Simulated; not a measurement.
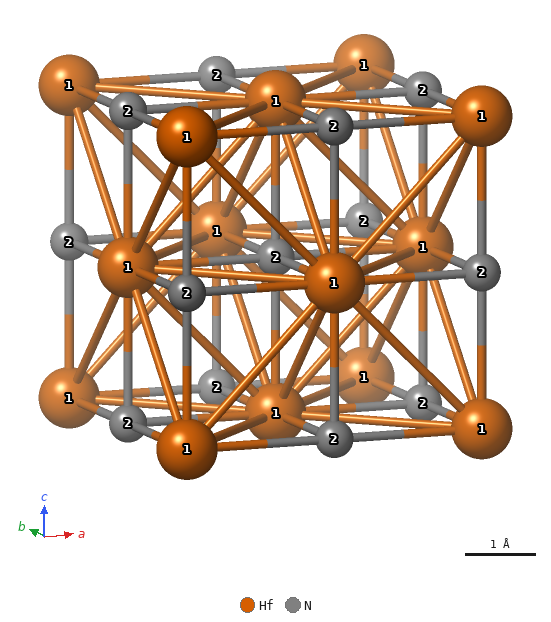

**Figure 1.** The input geometry (ball-and-stick view of the cell 4 times as large as that of the calculation, set on its symmetry axes, seen slightly off an axis; atoms are numbered from 1 in the order of the input). Near neighbours in the crystal (not all of them lie inside the picture): Hf has 12 Hf at 3.22 Å and 6 N at 2.28 Å; N has 6 Hf at 2.28 Å.

## HfN: geometry relaxation

- system: HfN (Fm-3m, 2 atoms in the cell)
- method: DFT PBE, scalar-relativistic, plane waves, PAW, no spin polarisation

The structure was made by swapping elements on the sites of another compound; it need not be a known phase. It belongs to a series of runs on one base structure; here: C -> N, Ta -> Hf on all its sites, cell and atoms relaxed. Figures and captions count atoms from 1; the log counts them from 0 in places.

## Input file
```yaml
crystal:
  lattice:
    - [0.0, 2.2751523786, 2.2751523786]
    - [2.2751523786, 0.0, 2.2751523786]
    - [2.2751523786, 2.2751523786, 0.0]
  atoms:
    - { symbol: Hf, position: [0.0, 0.0, 0.0] }
    - { symbol: "N", position: [0.5, 0.5, 0.5] }
basis:
  ecutwfc: 420
kpoints:
  mp_grid: { grid: [16, 16, 16] }
hamiltonian:
  xc: pbe
scf:
  occupations: { method: gaussian, width: 0.1 }
output:
  forces: true
  stress: true
  eigenvalues: true
  write_density: true
  write_potential: true
  elf: true
  volumetric_format: npy
relax:
  adjacent_minimum: "off"
  f_tol: 0.01
  max_steps: 60
  cell: { stress_tol: 0.1 }
```

Hardware: 1 thread of Arm Neoverse V2, 112 GiB of memory available, shared host.

Run as:
```bash
dft run input.yaml --threads 1 --pin off --max-ram 2560MiB --backend cpu --events-out ev --progress --plain --runs-dir out
```

## Output
```
Engine: dft, aarch64-unknown-linux-gnu
Pseudopotentials: kind: paw
Pseudopotential: Hf, paw, valence charge 26, recommended cutoff 420 eV (normal), Hf.paw
Pseudopotential: N, paw, valence charge 5, recommended cutoff 420 eV (normal), N.paw
Functional definition: PBE
  parameter kappa = 0.804
  parameter beta = 0.06672455060314922
  exchange = pbe_x(kappa = kappa, mu = beta*pi^2/3)
  correlation = pbe_c(beta = beta)
Crystal: 2 atoms, lattice volume = 23.554 Å³
Basis set: ecut = 420 eV, 459 PW (Γ), exchange–correlation on 48×48×48 points (8 copies of the dense FFT grid, shifted against one another)
Bands: 20, of which v1, the nominal top of the filled ones, is band 16 counted from 1 (15 counted from 0)
Symmetry: 48 space group operations
Space group: Fm-3m (ITA 225), of the structure as read, at distance tolerance 2.9e-5 Å
k-points: 145 of 4096
Non-local potential: Hf, projectors of the file, l = 0: 3, l = 1: 2, l = 2: 2, l = 3: 3
Non-local potential: N, projectors of the file, l = 0: 2, l = 1: 2, l = 2: 1
PAW form: soft (Blöchl's): semilocal exchange-correlation on the pseudo side does not see the compensation charge
PAW one-centre angular grid: Hf, 590 points (default); XC on 64 Gauss nodes
PAW one-centre angular grid: N, 110 points (default); XC on 64 Gauss nodes
Initial density: superposition of atomic densities (neutral atoms: chi_scale 0, normalization atom), corrected by the library's trained network
Initial wavefunctions: pseudopotential atomic-orbital guess
Functional: x = pbe(κ = 0.804, μ = 0.2195149727645171), c = pbe(β = 0.06672455060314922)
SCF iter   1: F=—  HF=-16108.693364 eV  |F-HF|=—  |Δ(HF+E_count)|=         —  Δρ=5.80e-3  dr2=9.90e-3  ethr=1.77e-3  ⟨swp⟩=4.8  Hψ=11958  notcnv=0
preconditioner: auto → Kerker (q_TF=auto, 2.856 Å⁻¹)  [metal: Δε(μ)=0.010 eV  Ē_g=18.926 eV  σ=0.100 eV  W_gap=0.06  n_scr=14 (ndim 8)  ℏωp=41.2 eV  f_vac=0.000  D(μ)=0.60/eV (n_scr^D=0)]
SCF iter   2: F=—  HF=-16108.690911 eV  |F-HF|=—  |Δ(HF+E_count)|=   2.45e-3  Δρ=1.40e-3  dr2=4.88e-4  ethr=3.19e-5  ⟨swp⟩=1.8  Hψ=4367  notcnv=0
SCF iter   3: F=—  HF=-16108.690758 eV  |F-HF|=—  |Δ(HF+E_count)|=   1.52e-4  Δρ=7.69e-4  dr2=9.88e-5  ethr=1.57e-6  ⟨swp⟩=2.2  Hψ=4350  notcnv=0
SCF iter   4: F=—  HF=-16108.690738 eV  |F-HF|=—  |Δ(HF+E_count)|=   2.03e-5  Δρ=3.74e-4  dr2=1.38e-5  ethr=3.19e-7  ⟨swp⟩=2.0  Hψ=5109  notcnv=0
SCF iter   5: F=—  HF=-16108.690727 eV  |F-HF|=—  |Δ(HF+E_count)|=   1.15e-5  Δρ=8.03e-5  dr2=6.55e-7  ethr=4.45e-8  ⟨swp⟩=3.3  Hψ=6085  notcnv=0
SCF iter   6: F=-16108.690727 eV  HF=-16108.690727 eV  |F-HF|=2.07e-8  |Δ(HF+E_count)|=   1.52e-7  Δρ=7.66e-6  dr2=6.52e-9  ethr=3.23e-10  ⟨swp⟩=11.0  Hψ=23467  notcnv=0
SCF 1 converged in 6 iterations: F = -16108.690727 eV  dr2 = 6.52e-9
  Residual-converged pass: ⟨swp⟩=1.0  Hψ=3485  notcnv=0  max |occ|·‖R‖ = 7.0e-9 eV (tolerance 1.0e-8 eV)  dr2=6.52e-9  dr2_onsite=2.76e-8  max |Δocc| = 1.2e-10
  greatest PAW one-centre occupation: 0.998 electrons in one spin orbital (limit 2), on the Hf atom at site 0 (counted from 0), in its partial waves of l = 0
relax step   1: F+E_penalty+E_count = -16108.69072652 eV  Δ(F+E_penalty+E_count) = +0.000e0 eV  max|allowed force component| = 1.078e-29 eV/Å  Δτ_max = 0.0000 Å  P = -0.433 GPa  Ω = 23.554 Å³  (6 SCF iters, dr2 threshold 1.00e-7 eV, accepted)
Crystal: 2 atoms, lattice volume = 23.494 Å³
Initial density: handed on by an earlier stage of this run
Initial wavefunctions: those handed on with the density
iter 1 solved again at ethr=9.64e-8 eV; its pass at ethr=3.10e-3 eV (dr2=2.99e-5 eV) is discarded
SCF iter   1: F=—  HF=-16108.690951 eV  |F-HF|=—  |Δ(HF+E_count)|=         —  Δρ=3.46e-4  dr2=2.80e-5  ethr=9.64e-8  ⟨swp⟩=2.0  Hψ=14041  notcnv=0
preconditioner: auto → Kerker (q_TF=auto, 2.857 Å⁻¹)  [metal: Δε(μ)=0.001 eV  Ē_g=18.958 eV  σ=0.100 eV  W_gap=0.00  n_scr=14 (ndim 8)  ℏωp=41.3 eV  f_vac=0.000  D(μ)=0.61/eV (n_scr^D=0)]
SCF iter   2: F=—  HF=-16108.690940 eV  |F-HF|=—  |Δ(HF+E_count)|=   1.12e-5  Δρ=8.52e-5  dr2=1.57e-6  ethr=9.03e-8  ⟨swp⟩=2.0  Hψ=3780  notcnv=0
SCF iter   3: F=—  HF=-16108.690940 eV  |F-HF|=—  |Δ(HF+E_count)|=   9.48e-8  Δρ=4.42e-5  dr2=3.89e-7  ethr=6.45e-10  ⟨swp⟩=10.4  Hψ=24602  notcnv=0
SCF iter   4: F=-16108.690940 eV  HF=-16108.690940 eV  |F-HF|=1.99e-7  |Δ(HF+E_count)|=   4.67e-8  Δρ=2.34e-5  dr2=1.32e-7  ethr=6.45e-10  ⟨swp⟩=9.1  Hψ=19543  notcnv=0
SCF 2 converged in 4 iterations: F = -16108.690940 eV  dr2 = 1.32e-7
  Residual-converged pass: ⟨swp⟩=1.0  Hψ=3482  notcnv=0  max |occ|·‖R‖ = 7.0e-9 eV (tolerance 1.0e-8 eV)  dr2=1.32e-7  dr2_onsite=1.30e-7  max |Δocc| = 6.6e-10
relax step   2: F+E_penalty+E_count = -16108.69093967 eV  Δ(F+E_penalty+E_count) = -2.131e-4 eV  max|allowed force component| = 3.050e-29 eV/Å  Δτ_max = 0.0000 Å  P = +0.247 GPa  Ω = 23.494 Å³  energy of the carried Pulay correction = +1.784e-4 eV  (4 SCF iters, dr2 threshold 2.00e-7 eV, accepted)
Crystal: 2 atoms, lattice volume = 23.516 Å³
iter 1 solved again at ethr=1.24e-8 eV; its pass at ethr=3.10e-3 eV (dr2=3.85e-6 eV) is discarded
SCF iter   1: F=—  HF=-16108.690897 eV  |F-HF|=—  |Δ(HF+E_count)|=         —  Δρ=1.26e-4  dr2=3.55e-6  ethr=1.24e-8  ⟨swp⟩=2.0  Hψ=14050  notcnv=0
preconditioner: auto → Kerker (q_TF=auto, 2.857 Å⁻¹)  [metal: Δε(μ)=0.016 eV  Ē_g=18.957 eV  σ=0.100 eV  W_gap=0.09  n_scr=14 (ndim 8)  ℏωp=41.2 eV  f_vac=0.000  D(μ)=0.61/eV (n_scr^D=0)]
SCF iter   2: F=-16108.690892 eV  HF=-16108.690892 eV  |F-HF|=6.52e-8  |Δ(HF+E_count)|=   5.74e-6  Δρ=2.01e-5  dr2=7.97e-8  ethr=4.93e-10  ⟨swp⟩=7.0  Hψ=21137  notcnv=0
SCF 3 converged in 2 iterations: F = -16108.690892 eV  dr2 = 7.97e-8
relax step   3: F+E_penalty+E_count = -16108.69089153 eV  Δ(F+E_penalty+E_count) = +4.814e-5 eV  max|allowed force component| = 5.785e-30 eV/Å  Δτ_max = 0.0000 Å  P = -0.000 GPa  Ω = 23.516 Å³  energy of the carried Pulay correction = +1.136e-4 eV  (2 SCF iters, dr2 threshold 1.53e-7 eV, accepted)
Initial wavefunctions: pseudopotential atomic-orbital guess (no wavefunctions were taken with the density)
iter 1 solved again at ethr=7.79e-9 eV; its pass at ethr=3.10e-3 eV (dr2=2.42e-6 eV) is discarded
SCF iter   1: F=—  HF=-16108.690788 eV  |F-HF|=—  |Δ(HF+E_count)|=         —  Δρ=2.32e-5  dr2=9.30e-8  ethr=7.79e-9  ⟨swp⟩=3.9  Hψ=21943  notcnv=0
preconditioner: auto → Kerker (q_TF=auto, 2.857 Å⁻¹)  [metal: Δε(μ)=0.000 eV  Ē_g=18.955 eV  σ=0.100 eV  W_gap=0.00  n_scr=14 (ndim 8)  ℏωp=41.2 eV  f_vac=0.000  D(μ)=0.61/eV (n_scr^D=0)]
SCF iter   2: F=—  HF=-16108.690783 eV  |F-HF|=—  |Δ(HF+E_count)|=   4.84e-6  Δρ=1.11e-5  dr2=1.72e-8  ethr=3.00e-10  ⟨swp⟩=2.1  Hψ=5135  notcnv=0
SCF iter   3: F=—  HF=-16108.690783 eV  |F-HF|=—  |Δ(HF+E_count)|=   1.79e-8  Δρ=6.90e-6  dr2=9.98e-9  ethr=5.54e-11  ⟨swp⟩=2.0  Hψ=5083  notcnv=0
SCF iter   4: F=—  HF=-16108.690783 eV  |F-HF|=—  |Δ(HF+E_count)|=   2.41e-9  Δρ=2.50e-6  dr2=1.60e-9  ethr=3.22e-11  ⟨swp⟩=2.4  Hψ=5018  notcnv=0
SCF iter   5: F=—  HF=-16108.690783 eV  |F-HF|=—  |Δ(HF+E_count)|=   2.31e-9  Δρ=9.52e-7  dr2=2.39e-10  ethr=5.15e-12  ⟨swp⟩=2.7  Hψ=5436  notcnv=0
SCF iter   6: F=—  HF=-16108.690783 eV  |F-HF|=—  |Δ(HF+E_count)|=  1.49e-10  Δρ=4.15e-7  dr2=4.46e-11  ethr=1.00e-12  ⟨swp⟩=6.7  Hψ=15094  notcnv=0
SCF iter   7: F=-16108.690783 eV  HF=-16108.690783 eV  |F-HF|=3.64e-12  |Δ(HF+E_count)|=  1.09e-11  Δρ=8.98e-8  dr2=1.71e-12  ethr=1.00e-12  ⟨swp⟩=5.9  Hψ=13817  notcnv=0
SCF 4 converged in 7 iterations: F = -16108.690783 eV  dr2 = 1.71e-12
relax step   4: F+E_penalty+E_count = -16108.69078307 eV  Δ(F+E_penalty+E_count) = +1.085e-4 eV  max|allowed force component| = 5.062e-30 eV/Å  Δτ_max = 0.0000 Å  P = -0.007 GPa  Ω = 23.516 Å³  stress off target by 6.74e-3 GPa  SCF on the basis re-selected at this cell (its energy is not comparable with the rows above)  (7 SCF iters)
```

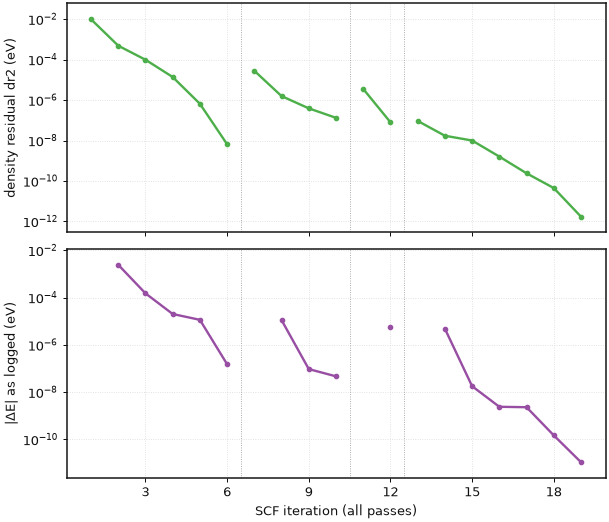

**Figure 2.** Convergence of the self-consistent field: density residual dr2 and size of the energy change against the SCF iteration. The dotted lines part the SCF passes of the relaxation: geometry steps, rejected trials and re-solves on a re-selected basis. The passes take 6, 4, 2 and 7 iterations.

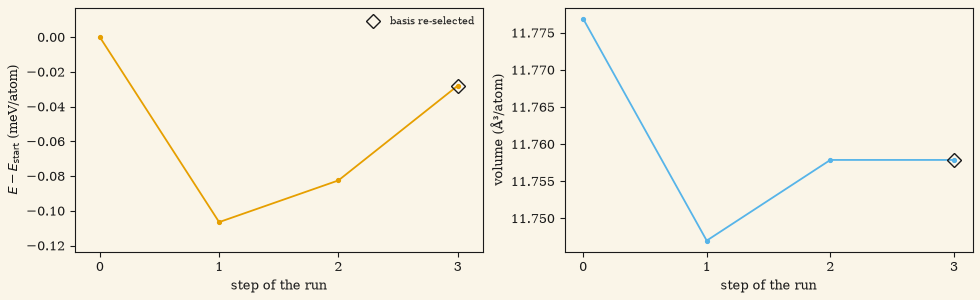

**Figure 3.** Progress of the relaxation, step by step (the first geometry is step 0 here and step 1 in the log). The energy falls by 0.1 meV per atom in 2 geometry steps. All forces vanish by symmetry, so only the cell relaxes. Pressure: −0.43 GPa at the start and −0.01 GPa at the end. The atoms keep their places relative to the cell (all moves are under 0.005 Å). Cell: a = b = c 4.550 → 4.548 Å (−0.1 %). Volume −0.2 %. The space group stays Fm-3m (No. 225). A last SCF at the same geometry on a re-selected plane-wave basis shifts the energy by +0.1 meV per atom.

```
basis re-selected at this cell: Δ(F+E_penalty+E_count) = +1.085e-4 eV, ΔP = -0.006 GPa vs the last step (what re-selecting the basis moved, of the pressure what is left beyond the Pulay correction that the steps carried, after the strain that the cell walked since its last selection, with what the two solves' SCF thresholds leave and, on support functions, any second-order correction that the steps lacked; it is no measure of the basis error at this ecutwfc). This SCF's stress stands 6.74e-3 GPa from its target on what of the cell is left free (relax.cell.stress_tol is 1.00e-1 GPa) and its largest allowed force component is 5.06e-30 eV/Å (relax.f_tol is 1.00e-2 eV/Å): within both
SCF converged after 7 iterations
Free energy (F): -16108.690783 eV
Harris-Foulkes:  -16108.690783 eV  (|F-HF|=3.64e-12)
Internal energy: -16108.687738 eV  (E = F + TS)
E sigma→0 (E₀):  -16108.689261 eV
Entropy (-TS):   -0.003045 eV (-1.523 meV/atom)
Fermi energy:    23.423620 eV
--- Per-component energies (eV) ---
  E_band       = 166.600136
  E_kinetic    = 555.748913
  E_local      = -4775.503063  (includes V_loc(G=0)·N_el)
  E_nonlocal   = -1198.626098
  E_hartree    = 2262.183383
  E_xc         = -361.357350
  E_vxc        = -344.468875  (∫ρ·V_xc dr)
  E_paw        = -7054.433671  (= ΣΔE_a)
  E_vpaw       = 1405.082360  (= ΣTr[D̂ρ^β])
  E_aug_tail   = 0.000097  (compensation charges beyond the density's cutoff)
  E_ewald      = -5536.699948
  E_smearing   = -0.003045  (= −TS)
  E_closure    = 0.000000  (closes the sum)
  Σ components = -16108.690783   (vs F -16108.690783, Δ=0.00e0)
--- Forces (eV/Å), atoms counted from 1 ---
  atom   1  Hf    -0.00000000     0.00000000    -0.00000000
  atom   2  N      0.00000000    -0.00000000    -0.00000000
  max |Σ_I F_I| component: 7.23e-30 eV/Å
--- Stress (GPa, compression-positive) ---
       -0.006738      -0.000000      -0.000000
       -0.000000      -0.006738      -0.000000
       -0.000000      -0.000000      -0.006738
  P = ⅓ Tr σ = -0.0067 GPa (-0.067 kbar)
--- Band table (eV; the first three rows and the last of 145) ---
  k-point 0: bands = ["-39.3865", "-7.7992", "-7.7992", "-7.7992", "6.0053", "10.6712", "10.6712", "10.6712", "10.7004", "10.7939", "10.7939", "10.7939", "20.4883", "20.4883", "20.4883", "23.0615", "23.0615", "23.0615", "24.9904", "25.3243"]
  k-point 1: bands = ["-39.3844", "-7.8364", "-7.8023", "-7.8023", "6.0899", "10.6722", "10.6743", "10.6743", "10.7023", "10.7912", "10.7912", "10.7940", "20.0788", "20.2525", "20.2525", "23.1765", "23.1953", "23.1953", "25.2865", "25.6222"]
  k-point 2: bands = ["-39.3784", "-7.9408", "-7.8112", "-7.8112", "6.3325", "10.6761", "10.6832", "10.6832", "10.7078", "10.7839", "10.7839", "10.7943", "19.1713", "19.7064", "19.7064", "23.3704", "23.5454", "23.5454", "26.0335", "26.3959"]
  k-point 144: bands = ["-39.3125", "-8.3171", "-8.3171", "-8.1211", "7.6151", "10.7188", "10.7288", "10.7288", "10.7503", "10.7503", "10.7730", "10.8138", "17.3529", "17.9531", "17.9531", "24.5186", "24.5186", "28.7419", "28.7902", "29.3956"]
--- Relaxed structure (3 steps of the walk, 3 accepted, 1 SCFs on fresh bases) ---
  F+E_penalty+E_count = -16108.69078307 eV   max|allowed force component| = 5.062e-30 eV/Å   (the final SCF, on the basis selected at the relaxed cell)
  cell:  # Å, volume = 23.5157 Å³
    - [-2.038148813158236e-33, 2.2739245505841406, 2.2739245505841406]
    - [2.2739245505841406, -6.1144464394747095e-34, 2.2739245505841406]
    - [2.2739245505841406, 2.2739245505841406, 2.0381488131582354e-34]
  atoms:
    - { symbol: Hf, position: [-6.61332745525274e-37, 6.337772144628738e-37, 1.0195546493517148e-36] }
    - { symbol: N, position: [0.5, 0.5, 0.5] }
```

## Trajectory as extended XYZ (Å, eV, eV/Å), 4 frames, from step=1 to step=4
```
2
Lattice="0.0000 2.2752 2.2752 2.2752 0.0000 2.2752 2.2752 2.2752 0.0000" Properties=species:S:1:pos:R:3:forces:R:3 step=1 energy=-16108.69073 pressure_GPa=-0.43
Hf    0.0000    0.0000    0.0000    0.0000   0.0000   0.0000
N     2.2752    2.2752    2.2752    0.0000   0.0000   0.0000
2
Lattice="0.0000 2.2732 2.2732 2.2732 0.0000 2.2732 2.2732 2.2732 0.0000" Properties=species:S:1:pos:R:3:forces:R:3 step=2 energy=-16108.69094 pressure_GPa=0.25
Hf    0.0000    0.0000    0.0000    0.0000   0.0000   0.0000
N     2.2732    2.2732    2.2732    0.0000   0.0000   0.0000
2
Lattice="0.0000 2.2739 2.2739 2.2739 0.0000 2.2739 2.2739 2.2739 0.0000" Properties=species:S:1:pos:R:3:forces:R:3 step=3 energy=-16108.69089 pressure_GPa=-0.00
Hf    0.0000    0.0000    0.0000    0.0000   0.0000   0.0000
N     2.2739    2.2739    2.2739    0.0000   0.0000   0.0000
2
Lattice="0.0000 2.2739 2.2739 2.2739 0.0000 2.2739 2.2739 2.2739 0.0000" Properties=species:S:1:pos:R:3:forces:R:3 step=4 energy=-16108.69078 pressure_GPa=-0.01
Hf    0.0000    0.0000    0.0000    0.0000   0.0000   0.0000
N     2.2739    2.2739    2.2739    0.0000   0.0000   0.0000
```

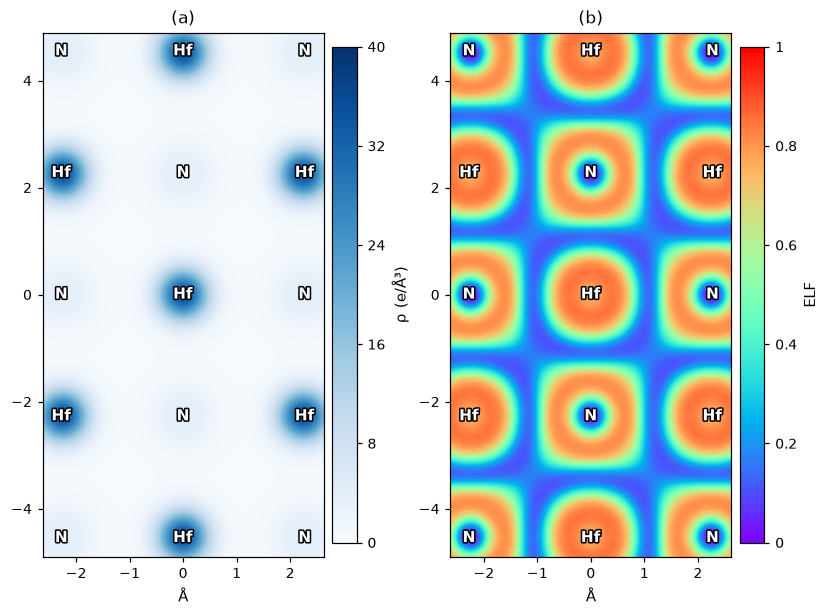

**Figure 4.** (a) valence electron density; (b) ELF on the (100) plane of the conventional cell. Atoms in the plane: Hf and N. Hf–N (2.27 Å): the density is about 0.49 e/Å³ at the midpoint; the ELF is about 0.15 at the midpoint (a polar contact without a shared pair, in a metal). Hf–Hf (3.22 Å): the density is about 0.18 e/Å³ at the midpoint; the ELF is about 0.15 at the midpoint (no shared electron pair). Away from the nuclei the density in this plane falls to 0.18 e/Å³ at its lowest. The strong features right at Hf lie inside the PAW spheres (semicore, d or f shells) and say nothing about bonding. The fields are those of the smooth PAW valence density.

## Summary

- outcome: converged
- space group (tolerance 0.01 Å): Fm-3m (225)
- electrons treated: 31
- free energy: −16108.6908 eV
- Fermi energy: 23.424 eV
- gap on the k-point mesh: none (metallic)
- pressure: −0.01 GPa
- final volume: 23.52 Å³
- largest force (length of the vector) at the end: under 0.001 eV/Å
- final cell: a = 3.216 Å, b = 3.216 Å, c = 3.216 Å, α = 60.00°, β = 60.00°, γ = 60.00°
- wall time: 17 s
- peak memory: 0.36 GiB

## Remarks

Spin–orbit coupling is left out, which matters for Hf. The cell holds an odd number of electrons but the run has no spin polarisation.
